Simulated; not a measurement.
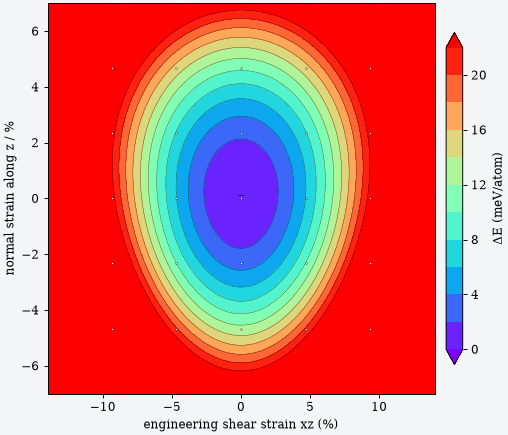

Te (R-3m, No. 166; 1 atom in the cell). The energy is mapped over two homogeneous strains (x along [1 0 0], y along [1 2 0], z along [0 0 1] of the conventional cell). First axis: engineering shear strain xz. Second axis: normal strain along z. Nothing is relaxed (symmetry fixes all fractional coordinates). Grid: 7 × 7 points; 28 points were computed and 21 follow by symmetry. Points are written as (first, second). Energies: meV/atom, counted from the lowest grid point. The calculation used DFT PBE, scalar-relativistic, plane waves, PAW. Settings: cutoff 420 eV, k-mesh 15×15×15, gaussian smearing 0.15 eV, no spin polarisation.

In the figure: filled contours, dots at the grid points, one colour for all values above the top of the scale. Between grid points the surface is interpolated.

Question: Where is the minimum, and how stiff is the crystal against these two strains (in GPa)?

Answer: The interpolated minimum is at 0.0 % and 0.2 %. Divided by the cell volume of 32.7 Å³, the second derivatives of the energy there are about 27 GPa along the first strain and 51 GPa along the second, with a cross term of about 0 GPa (clamped ions). Round the minimum the two coordinates are nearly uncoupled.

Run time: the run behind this took 11 min (wall time) on one thread of Arm Neoverse V2. Launch command: `dft run input.yaml --threads 1 --pin off --max-ram 2048MiB --backend cpu --events-out ev --progress --plain --runs-dir out`. The host was shared, so the time is rough. The program was a development build.
